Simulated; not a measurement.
Input file:

```
crystal:
  lattice:
    - [3.37034897, 0.0, 0.0]
    - [0.0, 3.37034897, 0.0]
    - [0.0, 0.0, 3.37034897]
  atoms:
    - { symbol: Sc, position: [0.5, 0.5, 0.5] }
    - { symbol: Al, position: [0.0, 0.0, 0.0] }
basis:
  ecutwfc: 850
kpoints:
  mp_grid: { grid: [12, 12, 12] }
hamiltonian:
  xc: pbesol
scf:
  occupations: { method: gaussian, width: 0.1 }
output:
  forces: true
  stress: true
  eigenvalues: true
  write_density: true
  write_potential: true
  elf: true
  volumetric_format: npy
```

Run with:

```sh
dft run input.yaml --threads 1 --pin off --max-ram 2560MiB --backend cpu --events-out ev --progress --plain --runs-dir out
```

Below, planes, directions and counts refer to the conventional cell (a = 3.37 Å, b = 3.37 Å, c = 3.37 Å, α = 90.00°, β = 90.00°, γ = 90.00°).

Space group Pm-3m; a cell that goes back to a database of computed crystals (as listed there, or changed since), not necessarily the ambient phase.

Level of theory: DFT PBEsol, scalar-relativistic, plane waves, PAW.

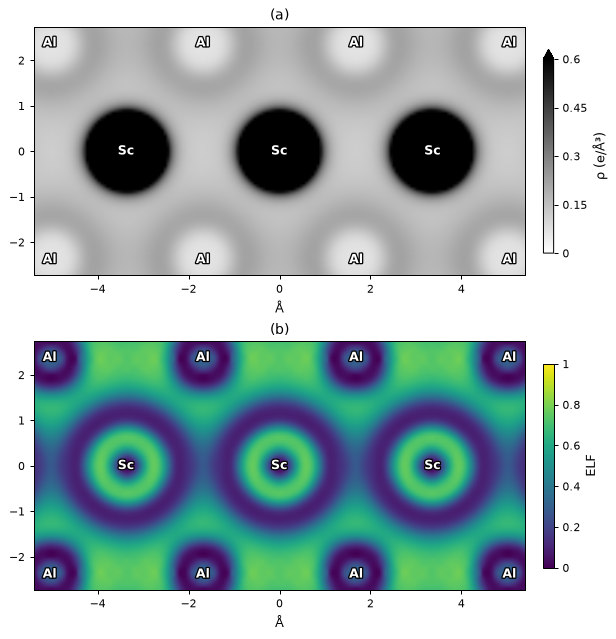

ScAl. (a) valence pseudo-density; (b) ELF on the (011̄) plane of the conventional cell.

Core electrons are frozen (PAW), and the valence fields are smoothed inside the atomic spheres.

### What do the fields say about this system?

The section cuts through Sc and Al sites. Sc–Al (2.92 Å): ρ is about 0.16 e/Å³ halfway; the ELF peaks at about 0.60 in the valence shell of Al, 1.1 Å from its nucleus, and is about 0.30 at the midpoint. Between the atoms the lowest density in this plane is 0.12 e/Å³. The features right at Sc lie inside the PAW spheres, where the map follows smoothed inner orbitals and isn't to be read closely.

### Does the calculation give a band gap?

It is metallic or semimetallic at this level of theory: no gap opens.

The PBEsol single point behind this (2 atoms in its input) took 11 s (wall time) on one thread of Intel Xeon at 2.7 GHz, with a peak memory of 0.44 GiB. The host was shared, so the time is rough. The program was a development build.
